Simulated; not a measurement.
Single-point calculation of TiIn15O24 (part 2 of 2)

Continued. System: TiIn15O24 (defect cell, 40 atoms in the cell). Method: DFT PBE, scalar-relativistic, plane waves, PAW, spin-polarised; cutoff 420 eV, 3×3×3 k-mesh, Gaussian smearing of 0.05 eV, collinear spins. The structure derives from an entry of the Crystallography Open Database.

**Output, continued**
```
  k-point 0 ↑: bands = ["-47.1732", "-23.4606", "-23.4602", "-23.4194", "-8.6868", "-8.2688", "-8.2682", "-8.2441", "-8.0127", "-7.9698", "-7.9693", "-7.8546", "-7.8332", "-7.8327", "-7.7625", "-7.7614", "-7.7131", "-7.7119", "-7.7114", "-7.6194", "-7.6177", "-7.6168", "-7.5557", "-7.5536", "-7.5523", "-7.4063", "-7.3766", "-7.3755", "-3.4204", "-3.4202", "-3.3988", "-3.3616", "-3.3614", "-3.3407", "-3.3251", "-3.3250", "-3.3125", "-3.3123", "-3.3039", "-3.2964",
      "-3.2752", "-3.2748", "-3.2565", "-3.2481", "-3.2480", "-3.2447", "-3.2356", "-3.2355", "-3.2227", "-3.1936", "-3.1934", "-3.1845", "-3.1798", "-3.1797", "-3.1638", "-3.1555", "-3.1552", "-3.1183", "-3.1070", "-3.1066", "-3.0912", "-3.0910", "-3.0882", "-3.0559", "-3.0377", "-3.0374", "-3.0255", "-3.0253", "-3.0030", "-2.9960", "-2.9917", "-2.9916", "-2.9779", "-2.9775", "-2.9541", "-2.9338", "-2.9334", "-2.9247", "-2.8877", "-2.8875",
      "-2.8612", "-2.8610", "-2.8608", "-2.8513", "-2.8221", "-2.8218", "-2.8002", "-2.8000", "-2.7731", "-2.7639", "-2.7175", "-2.7175", "-2.7123", "-2.6353", "-2.6351", "-2.4197", "-2.4192", "-2.3475", "-2.0837", "-2.0833", "-1.7983", "-1.7967", "-1.7964", "3.3159", "3.6984", "3.7872", "3.7874", "3.9824", "4.2850", "4.2854", "4.6528", "4.9010", "4.9013", "4.9755", "4.9762", "5.1087", "5.1481", "5.1484", "5.5441", "5.5610",
      "5.5614", "5.6501", "5.8224", "5.8227", "5.8373", "6.0466", "6.0729", "6.1008", "6.1011", "6.2404", "6.2602", "6.2608", "6.3631", "6.5664", "6.6951", "6.6952", "6.8179", "6.8279", "6.8284", "6.8663", "6.8667", "7.0279", "7.1161", "7.1166", "7.6482", "7.6489", "7.6767", "7.8371", "7.8376", "7.8435", "7.9241", "8.0128", "8.0139", "8.0224", "8.1213", "8.1218", "8.2256", "8.2261", "8.3116", "8.3117",
      "8.3697", "8.3902", "8.4819", "8.4824", "8.5396", "8.6301", "8.6302", "8.7096", "8.7099", "8.7547", "8.7759", "8.7761", "8.8701", "8.8810", "8.8811", "10.3101", "12.4728", "12.4731", "12.5883", "13.6715", "13.6723", "14.0535", "14.2687", "14.2692", "14.3782", "14.6681", "14.8452", "14.8459", "15.0757", "15.2537", "15.3472", "15.3481", "15.5381", "15.5395", "15.8807", "16.1629", "16.4245", "16.4247", "16.6762", "16.6765",
      "16.7443", "17.1286", "17.1291", "17.2945", "17.9766", "18.2137", "18.2140", "18.3693", "18.7594", "18.7600", "18.8163", "18.9497", "18.9500", "18.9890", "19.1415", "19.2122"]
  k-point 1 ↑: bands = ["-47.1732", "-23.4606", "-23.4602", "-23.4194", "-8.5918", "-8.3796", "-8.1942", "-8.1845", "-8.0430", "-8.0277", "-7.9181", "-7.8475", "-7.8450", "-7.8055", "-7.7750", "-7.7545", "-7.7378", "-7.7043", "-7.6787", "-7.6526", "-7.6306", "-7.6077", "-7.5987", "-7.5747", "-7.5506", "-7.4474", "-7.4056", "-7.3927", "-3.4225", "-3.3984", "-3.3834", "-3.3678", "-3.3574", "-3.3460", "-3.3322", "-3.3240", "-3.3192", "-3.3051", "-3.2936", "-3.2830",
      "-3.2729", "-3.2601", "-3.2527", "-3.2475", "-3.2421", "-3.2306", "-3.2280", "-3.2181", "-3.2090", "-3.2060", "-3.1968", "-3.1789", "-3.1733", "-3.1698", "-3.1542", "-3.1400", "-3.1338", "-3.1204", "-3.1145", "-3.0954", "-3.0861", "-3.0719", "-3.0605", "-3.0536", "-3.0454", "-3.0331", "-3.0290", "-3.0182", "-3.0102", "-3.0004", "-2.9895", "-2.9838", "-2.9748", "-2.9646", "-2.9597", "-2.9416", "-2.9335", "-2.9187", "-2.9069", "-2.9002",
      "-2.8856", "-2.8697", "-2.8617", "-2.8492", "-2.8289", "-2.8134", "-2.7997", "-2.7955", "-2.7818", "-2.7471", "-2.7281", "-2.7081", "-2.6905", "-2.6047", "-2.5714", "-2.4469", "-2.3474", "-2.2764", "-2.1588", "-2.0694", "-1.9410", "-1.9000", "-1.8178", "3.4346", "3.6730", "3.7572", "3.9547", "4.0108", "4.1814", "4.3375", "4.5127", "4.5900", "4.6372", "4.7635", "4.8118", "4.8869", "5.1910", "5.4015", "5.4487", "5.5122",
      "5.5990", "5.6916", "5.7512", "5.8632", "5.9464", "6.0388", "6.0747", "6.1464", "6.2240", "6.3107", "6.3883", "6.4814", "6.5142", "6.6199", "6.7144", "6.7944", "6.8724", "6.8892", "6.9865", "7.0562", "7.0703", "7.1977", "7.2637", "7.3480", "7.4562", "7.4751", "7.5034", "7.6239", "7.7866", "7.7976", "7.8651", "7.8957", "7.9437", "7.9962", "8.0823", "8.1480", "8.1792", "8.2744", "8.2978", "8.3489",
      "8.3987", "8.4228", "8.4623", "8.4872", "8.5080", "8.5539", "8.5630", "8.6108", "8.6445", "8.6908", "8.7234", "8.7508", "8.7706", "8.7943", "8.8677", "11.2644", "12.4116", "12.5172", "12.5656", "12.8747", "13.7938", "14.1483", "14.2671", "14.4742", "14.5646", "14.6162", "14.7495", "14.8437", "14.9213", "15.0100", "15.0258", "15.2351", "15.3820", "15.5162", "15.7777", "16.3159", "16.4482", "16.6406", "16.6864", "16.7715",
      "16.8960", "17.2139", "17.5014", "17.5724", "17.6596", "17.7467", "18.1019", "18.2896", "18.4660", "18.7725", "18.9633", "19.0484", "19.1833", "19.2018", "19.2646", "19.3218"]
  k-point 2 ↑: bands = ["-47.1732", "-23.4606", "-23.4602", "-23.4194", "-8.5917", "-8.3797", "-8.1944", "-8.1844", "-8.0431", "-8.0276", "-7.9177", "-7.8480", "-7.8447", "-7.8054", "-7.7753", "-7.7549", "-7.7376", "-7.7038", "-7.6788", "-7.6523", "-7.6306", "-7.6079", "-7.5991", "-7.5751", "-7.5498", "-7.4467", "-7.4053", "-7.3937", "-3.4227", "-3.3980", "-3.3835", "-3.3675", "-3.3576", "-3.3461", "-3.3323", "-3.3240", "-3.3192", "-3.3053", "-3.2939", "-3.2830",
      "-3.2730", "-3.2599", "-3.2527", "-3.2474", "-3.2421", "-3.2306", "-3.2281", "-3.2181", "-3.2087", "-3.2059", "-3.1970", "-3.1788", "-3.1735", "-3.1697", "-3.1541", "-3.1400", "-3.1340", "-3.1205", "-3.1145", "-3.0955", "-3.0858", "-3.0718", "-3.0605", "-3.0535", "-3.0457", "-3.0332", "-3.0291", "-3.0181", "-3.0102", "-3.0005", "-2.9895", "-2.9837", "-2.9747", "-2.9644", "-2.9595", "-2.9416", "-2.9339", "-2.9186", "-2.9071", "-2.9002",
      "-2.8852", "-2.8697", "-2.8618", "-2.8490", "-2.8288", "-2.8135", "-2.7999", "-2.7953", "-2.7819", "-2.7471", "-2.7282", "-2.7081", "-2.6906", "-2.6044", "-2.5713", "-2.4467", "-2.3476", "-2.2765", "-2.1587", "-2.0696", "-1.9411", "-1.8999", "-1.8178", "3.4345", "3.6730", "3.7572", "3.9548", "4.0106", "4.1816", "4.3378", "4.5128", "4.5902", "4.6370", "4.7637", "4.8113", "4.8865", "5.1909", "5.4016", "5.4485", "5.5124",
      "5.5992", "5.6916", "5.7509", "5.8636", "5.9462", "6.0384", "6.0745", "6.1462", "6.2244", "6.3112", "6.3882", "6.4811", "6.5143", "6.6198", "6.7148", "6.7950", "6.8726", "6.8892", "6.9863", "7.0564", "7.0702", "7.1975", "7.2637", "7.3480", "7.4562", "7.4751", "7.5035", "7.6239", "7.7861", "7.7975", "7.8647", "7.8963", "7.9435", "7.9964", "8.0821", "8.1480", "8.1793", "8.2741", "8.2983", "8.3488",
      "8.3984", "8.4228", "8.4626", "8.4874", "8.5078", "8.5541", "8.5631", "8.6109", "8.6443", "8.6910", "8.7233", "8.7503", "8.7708", "8.7942", "8.8674", "11.2644", "12.4118", "12.5171", "12.5655", "12.8748", "13.7940", "14.1479", "14.2670", "14.4745", "14.5644", "14.6158", "14.7491", "14.8436", "14.9214", "15.0100", "15.0260", "15.2352", "15.3827", "15.5164", "15.7775", "16.3158", "16.4483", "16.6410", "16.6867", "16.7714",
      "16.8952", "17.2141", "17.5006", "17.5722", "17.6602", "17.7467", "18.1024", "18.2897", "18.4662", "18.7723", "18.9631", "19.0485", "19.1827", "19.2014", "19.2641", "19.3224"]
  k-point 13 ↓: bands = ["-47.1732", "-23.4606", "-23.4602", "-23.4195", "-8.4077", "-8.2331", "-8.2221", "-8.2094", "-8.0489", "-8.0341", "-8.0286", "-7.8796", "-7.8090", "-7.8027", "-7.7950", "-7.7417", "-7.7326", "-7.7116", "-7.6855", "-7.6699", "-7.6576", "-7.6354", "-7.6282", "-7.6008", "-7.5836", "-7.4942", "-7.4457", "-7.4368", "-3.4028", "-3.3941", "-3.3746", "-3.3587", "-3.3504", "-3.3409", "-3.3279", "-3.3157", "-3.3034", "-3.2888", "-3.2776", "-3.2720",
      "-3.2627", "-3.2564", "-3.2487", "-3.2456", "-3.2347", "-3.2195", "-3.2139", "-3.2106", "-3.1906", "-3.1865", "-3.1815", "-3.1690", "-3.1640", "-3.1541", "-3.1418", "-3.1367", "-3.1275", "-3.1160", "-3.1082", "-3.1066", "-3.0935", "-3.0881", "-3.0712", "-3.0687", "-3.0606", "-3.0493", "-3.0403", "-3.0347", "-3.0189", "-3.0073", "-2.9978", "-2.9858", "-2.9729", "-2.9683", "-2.9473", "-2.9353", "-2.9191", "-2.9088", "-2.9044", "-2.8893",
      "-2.8749", "-2.8609", "-2.8569", "-2.8452", "-2.8185", "-2.7992", "-2.7751", "-2.7529", "-2.7109", "-2.6587", "-2.6231", "-2.5980", "-2.5536", "-2.5264", "-2.5056", "-2.4335", "-2.3940", "-2.3402", "-2.2436", "-2.1586", "-2.1102", "-2.0442", "-2.0322", "3.6443", "3.8301", "3.9038", "3.9359", "3.9606", "4.0449", "4.1052", "4.1830", "4.2108", "4.3207", "4.5439", "4.8349", "4.9054", "5.1587", "5.2696", "5.5164", "5.6405",
      "5.7283", "5.7639", "5.8614", "5.9346", "5.9834", "6.0191", "6.1066", "6.1839", "6.3388", "6.4025", "6.5022", "6.5666", "6.6182", "6.7075", "6.7849", "6.8894", "6.9613", "6.9939", "7.1293", "7.1570", "7.2365", "7.2894", "7.3113", "7.3937", "7.4688", "7.5275", "7.5823", "7.6120", "7.6617", "7.7556", "7.8162", "7.8966", "7.9283", "7.9745", "7.9990", "8.0310", "8.1607", "8.2098", "8.2616", "8.2754",
      "8.3078", "8.3516", "8.3730", "8.4200", "8.4503", "8.4852", "8.5223", "8.5610", "8.6094", "8.6626", "8.7072", "8.7440", "8.7967", "8.8136", "8.8681", "12.2575", "12.3839", "12.4826", "12.6595", "13.2479", "13.3947", "13.6217", "13.8784", "14.2066", "14.3502", "14.5017", "14.5702", "14.7268", "14.7866", "14.8857", "15.0195", "15.1783", "15.2680", "15.4623", "15.7598", "16.5800", "16.6288", "16.7318", "16.8885", "17.0508",
      "17.1688", "17.3371", "17.4443", "17.7500", "17.8566", "18.0172", "18.0709", "18.2243", "18.5000", "18.5672", "18.8105", "18.8449", "18.9760", "19.0732", "19.1515", "19.2475"]
--- Löwdin populations: 40 sites ---
  site symbol       q [e]    m [muB]
     0     Ti     10.5639     0.0000
     1     In     11.8491    -0.0000
     2     In     11.8491    -0.0000
     3     In     11.8490    -0.0000
     4     In     11.8626    -0.0000
     5     In     11.8535    -0.0000
     6     In     11.8536    -0.0000
     7     In     11.8536    -0.0000
     8     In     11.8436    -0.0000
     9     In     11.8620    -0.0000
    10     In     11.8620    -0.0000
    11     In     11.8620    -0.0000
    12     In     11.8504    -0.0000
    13     In     11.8547    -0.0000
    14     In     11.8548    -0.0000
    15     In     11.8548    -0.0000
    16      O      6.7385     0.0000
    17      O      6.7441     0.0000
    18      O      6.7449     0.0000
    19      O      6.7377     0.0000
    20      O      6.7385     0.0000
    21      O      6.7448     0.0000
    22      O      6.7377     0.0000
    23      O      6.7441     0.0000
    24      O      6.7385     0.0000
    25      O      6.7377     0.0000
    26      O      6.7441     0.0000
    27      O      6.7447     0.0000
    28      O      6.6733    -0.0000
    29      O      6.7374     0.0000
    30      O      6.7390    -0.0000
    31      O      6.7400     0.0000
    32      O      6.6735    -0.0000
    33      O      6.7390    -0.0000
    34      O      6.7400     0.0000
    35      O      6.7374     0.0000
    36      O      6.6733    -0.0000
    37      O      6.7400     0.0000
    38      O      6.7374     0.0000
    39      O      6.7390    -0.0000
  spilling = 0.003010 (of n_electrons = 351.000000)
--- Bader charges: 40 sites ---
  site symbol  charge [e]  shift [e]    m [muB]
     0     Ti      2.2301     0.0039     0.0000
     1     In      1.8212     0.0010     0.0000
     2     In      1.8214     0.0010     0.0000
     3     In      1.8214     0.0010     0.0000
     4     In      1.8156     0.0007     0.0000
     5     In      1.8257     0.0008     0.0000
     6     In      1.8255     0.0008     0.0000
     7     In      1.8255     0.0008     0.0000
     8     In      1.8287     0.0010     0.0000
     9     In      1.8178     0.0010     0.0000
    10     In      1.8178     0.0010     0.0000
    11     In      1.8179     0.0010     0.0000
    12     In      1.8202     0.0009     0.0000
    13     In      1.8134     0.0014     0.0000
    14     In      1.8133     0.0014     0.0000
    15     In      1.8133     0.0014     0.0000
    16      O     -1.2286     0.0010     0.0000
    17      O     -1.2378     0.0007     0.0000
    18      O     -1.2442     0.0008     0.0000
    19      O     -1.2293     0.0008     0.0000
    20      O     -1.2287     0.0010     0.0000
    21      O     -1.2443     0.0008     0.0000
    22      O     -1.2292     0.0008     0.0000
    23      O     -1.2378     0.0007     0.0000
    24      O     -1.2287     0.0010     0.0000
    25      O     -1.2293     0.0008     0.0000
    26      O     -1.2378     0.0007     0.0000
    27      O     -1.2442     0.0008     0.0000
    28      O     -1.2068     0.0009     0.0000
    29      O     -1.2323     0.0007     0.0000
    30      O     -1.2317     0.0007     0.0000
    31      O     -1.2320     0.0008     0.0000
    32      O     -1.2070     0.0009     0.0000
    33      O     -1.2317     0.0007     0.0000
    34      O     -1.2320     0.0008     0.0000
    35      O     -1.2323     0.0007     0.0000
    36      O     -1.2069     0.0009     0.0000
    37      O     -1.2320     0.0008     0.0000
    38      O     -1.2323     0.0007     0.0000
    39      O     -1.2317     0.0007     0.0000
  estimated error of the sums over rays = 4.9e-4 e
```

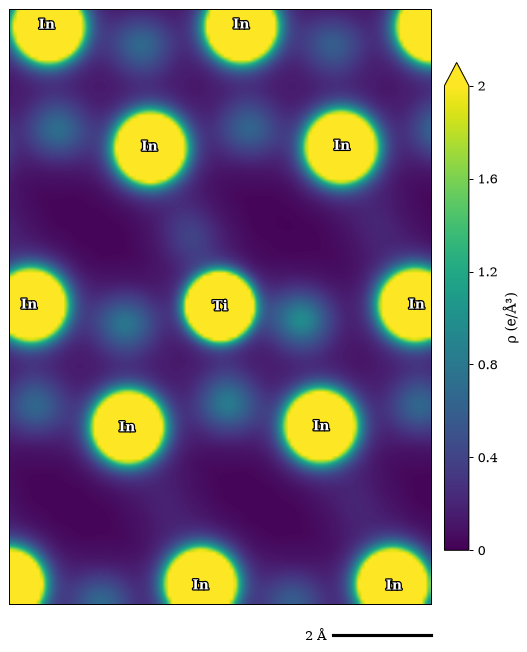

Figure 1. Valence electron density on the (11̄0) plane of the calculation cell. Atoms in the plane: Ti and In. Away from the nuclei the density in this plane falls to 0.02 e/Å³ at its lowest. The fields are those of the smooth PAW valence density.

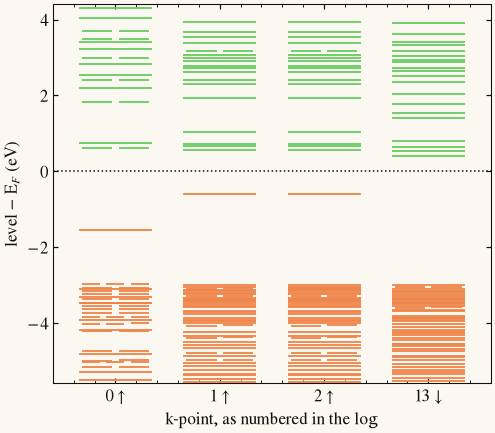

Figure 2. Kohn–Sham levels near the Fermi level (dotted) at the few k-points that the log prints; levels within 0.02 eV of each other stand side by side. The system is metallic on the full mesh.

**Summary**

| quantity | value |
| --- | --- |
| outcome | converged |
| electrons treated | 351 |
| free energy | −100090.7931 eV |
| Fermi energy | 11.851 eV |
| gap on the k-point mesh | none (metallic) |
| net moment of the cell | 0.00 μB |
| integrated absolute moment | 0.00 μB |
| largest force (length of the vector) | 0.022 eV/Å |
| wall time | 3.4 min (CPU time 13 min) |
| peak memory | 3.6 GiB |

**Notes**

The program warns: starting moments were lost or changed.

Hardware: 4 threads of Intel Xeon 6975P-C (Granite Rapids). The host was shared with other jobs. The program was a development build.
